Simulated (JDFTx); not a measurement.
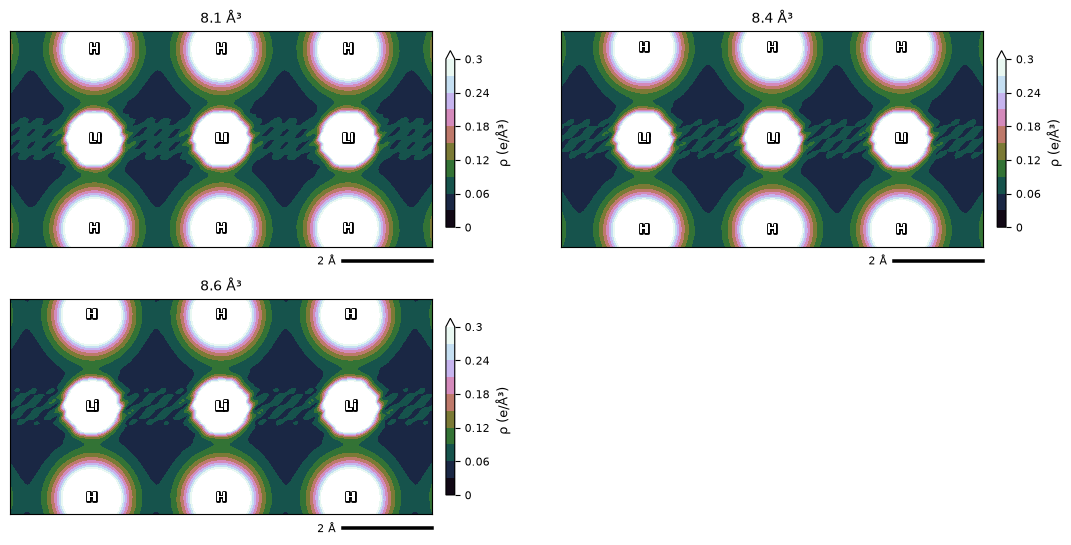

LiH. The valence electron density of cells scaled evenly to different volumes (given per atom above each panel), on the (011̄) plane of each (indices in the axes of the cell below), at one length scale and on one colour scale.

Computed with JDFTx, Kohn-Sham DFT of a periodic cell, PBE, PseudoDojo-SR-PBE-0.5-standard.

The largest cell:

```
Li H
1.0
     0.00000    2.06355    2.06355
     2.06355    0.00000    2.06355
     2.06355    2.06355    0.00000
Li H
1 1
Direct
  0.00000 0.00000 0.00000
  0.50000 0.50000 0.50000
```

| volume (Å³/atom) | Li–H contact in the plane (Å) | ρ at its midpoint (e/Å³) | pressure (GPa) | gap on the mesh (eV) | 
| --- | --- | --- | --- | --- |
| 8.11 | 2.009 | 0.124 | −0.3 | 3.19 | 
| 8.28 | 2.023 | ? | ? | ? | 
| 8.45 | 2.037 | 0.119 | −1.7 | 3.21 | 
| 8.62 | 2.050 | 0.116 | −2.3 | 3.22 | 
| 8.79 | 2.064 | 0.113 | −2.8 | 3.22 | 

Q: Estimate the missing row, and compare with the calculation.

A: Over the known rows ln ρ falls by 1.68 per Å of Li–H distance (a least-squares line), which gives 0.121 e/Å³ at 2.023 Å; the calculation gives 0.121 e/Å³. For the pressure, a straight line in volume between the neighbouring rows gives −1.0 GPa; the calculation gives −1.0. For the gap on the mesh, a straight line in volume between the neighbouring rows gives 3.20 eV; the calculation gives 3.20.

Cost: 5 timed runs behind this (PBE equation of state; inputs of 2 atoms) needed 9.6 to 9.8 s of wall time each (median 9.7 s), on one thread of Arm Neoverse V1. Launch command: `jdftx -c 1 -i LiH.in -o LiH.out`. The hosts were shared with other jobs.
